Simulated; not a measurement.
# Calculations on SiNi$_{3}$

**1. Relaxation**

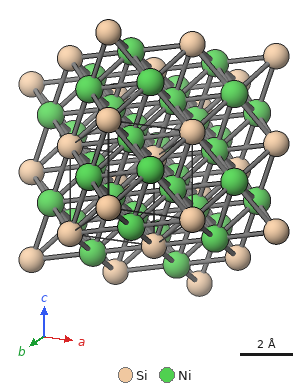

Starting structure of a crystal of SiNi₃ (set up in Pm-3m). Style: ball-and-stick. Shown: the cell of the calculation, repeated 2 × 2 × 2 with one cell outlined, from a free direction.

These are results of DFT PBE, scalar-relativistic, plane waves, PAW, not measurements.

Input file:
```yaml
crystal:
  lattice:
    - [3.5511, 0.0, 0.0]
    - [0.0, 3.5511, 0.0]
    - [0.0, 0.0, 3.5511]
  atoms:
    - { symbol: Si, position: [0.0, 0.0, 0.0] }
    - { symbol: Ni, position: [0.0, 0.5, 0.5] }
    - { symbol: Ni, position: [0.5, 0.0, 0.5] }
    - { symbol: Ni, position: [0.5, 0.5, 0.0] }
basis:
  ecutwfc: 420
kpoints:
  mp_grid: { grid: [12, 12, 12] }
hamiltonian:
  xc: pbe
scf:
  occupations: { method: gaussian, width: 0.1 }
output:
  forces: true
  stress: true
  eigenvalues: true
relax:
  adjacent_minimum: "off"
  f_tol: 0.005
  max_steps: 80
  cell: { stress_tol: 0.05 }
```

Launched with:
```bash
dft run input.yaml --threads 1 --pin off --max-ram 2560MiB --backend cpu --events-out ev --progress --plain --runs-dir out
```

What does the optimiser find from here?

Over 3 accepted moves (4 points after the start) the energy falls by 40.2 meV per cell of the calculation. All forces vanish by symmetry, so only the cell relaxes. Pressure: −7.43 GPa at the start and 0.01 GPa at the end. The SCF was repeated once at an unchanged geometry on a basis and grid sized afresh for the cell, which shifted the energy by 0.6 meV per cell of the calculation at most. The atoms keep their places relative to the cell (all moves are under 0.005 Å). The drawn cell changes as follows: a = b = c 3.551 → 3.506 Å (−1.3 %); the volume changes by −3.7 %. Some distances before and after: Si1–Ni2 2.511 → 2.479 Å, Ni2–Ni3 2.511 → 2.479 Å. The space group stays Pm-3m (No. 221). The run took 37 s on 1 thread of Intel(R) Xeon(R) Platinum 8259CL CPU @ 2.50GHz (Skylake/Cascade Lake), on a shared host, peak memory 0.45 GiB.

After the run, drawn alike:

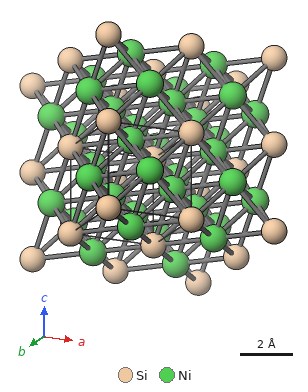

**2. Scan**

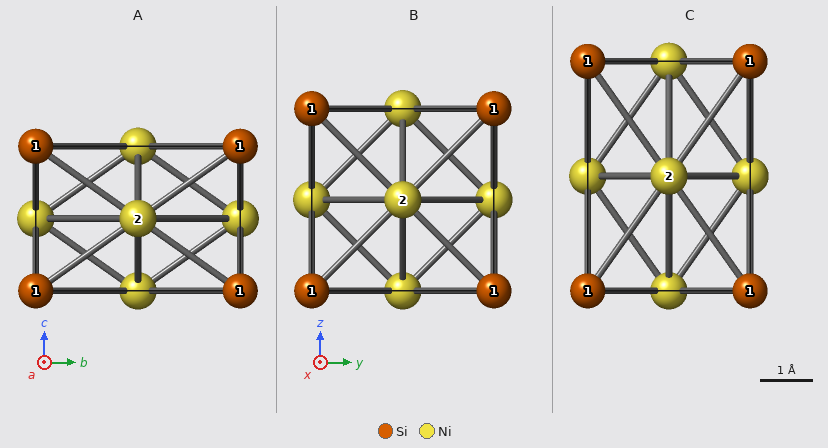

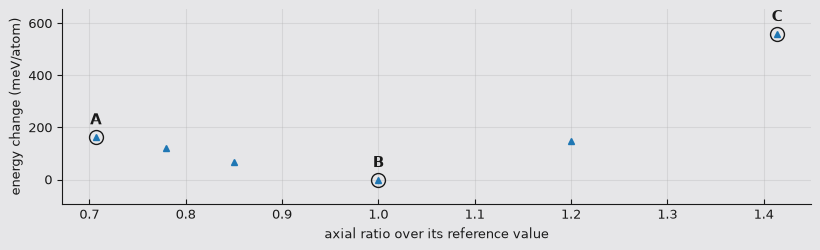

Energy scan for solid SiNi$_{3}$ (Pm-3m), in which the ratio of the cell's length along z to its lengths across, counted as 1 for the reference, is changed at fixed volume (a tetragonal or Bain path), with the atoms kept at their fractional coordinates. x, y and z are the Cartesian axes of the input. The lettered frames are marked on the plot. The picture is a ball-and-stick view of the cell of the calculation, seen along the a axis.

Level of theory: DFT PBE, scalar-relativistic, plane waves, PAW. (plane-wave cutoff 420 eV; k-point mesh 16 × 16 × 16; occupations gaussian; smearing width 0.15 eV; no spin polarisation). Energies (free energies at the smearing named) are counted from the relaxed crystal.

> Read off the main features of the energy profile.

The lowest computed point lies at the relative ratio 1.00 (0 meV/atom). The distortion takes the space group from Pm-3m to P4/mmm. At the relative ratio 1.414 the cell of the drawing goes a 3.506 → 3.124 Å, b 3.506 → 3.124 Å, c 3.506 → 4.417 Å.

The computed points:

```tsv
axial ratio over its reference value	energy change (meV/atom)
0.707	164
0.780	123
0.850	68
1.000	0
1.200	147
1.414	560
```

**3. Scan**

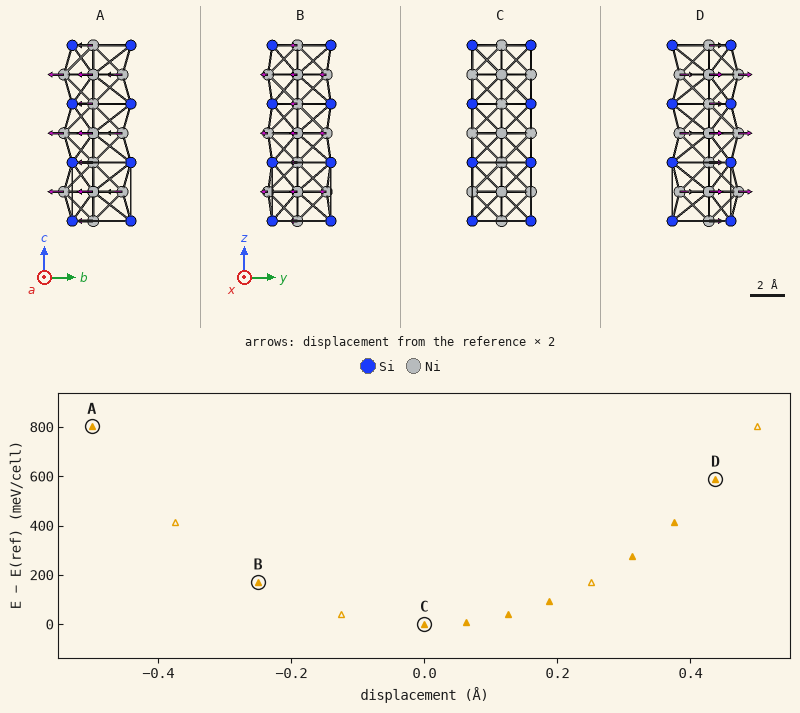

A scan of solid SiNi3 (Pm-3m): the whole Ni sublattice is shifted rigidly, along Cartesian [0 1 0], all else fixed. The lettered frames are marked on the plot. Hollow markers are points alike by symmetry, not computed again. The picture is a ball-and-stick view of the cell of the calculation, repeated 1 × 1 × 3 with one cell outlined, seen along the a axis. Purple arrows: displacements from the reference.

These are results of DFT PBE, scalar-relativistic, plane waves, PAW, not measurements. (plane-wave cutoff 420 eV; k-point mesh 14 × 14 × 14; occupations gaussian; smearing width 0.15 eV; no spin polarisation). Energies (free energies at the smearing named) are counted from the relaxed crystal.

What does the scan show?

Answer. The lowest computed point lies at the displacement 0.00 Å (0 meV/cell). The end points stand at 802 meV/cell (−0.50 Å) and 802 meV/cell (0.50 Å). A fit over the points gives a curvature at zero of about 5.2 eV/Å² per cell. The well is symmetric. At the highest point the shortest interatomic distance is 2.15 Å, against 2.48 Å in the reference. The distortion takes the space group from Pm-3m to P4mm.

The computed points:

```tsv
displacement (Å)	E − E(ref) (meV/cell)
−0.5000	802
−0.3750	415
−0.2500	171
−0.1250	41
0.0000	0
0.0625	10
0.1250	41
0.1875	94
0.2500	171
0.3125	277
0.3750	415
0.4375	588
0.5000	802
```

Points that are alike by symmetry were computed once.
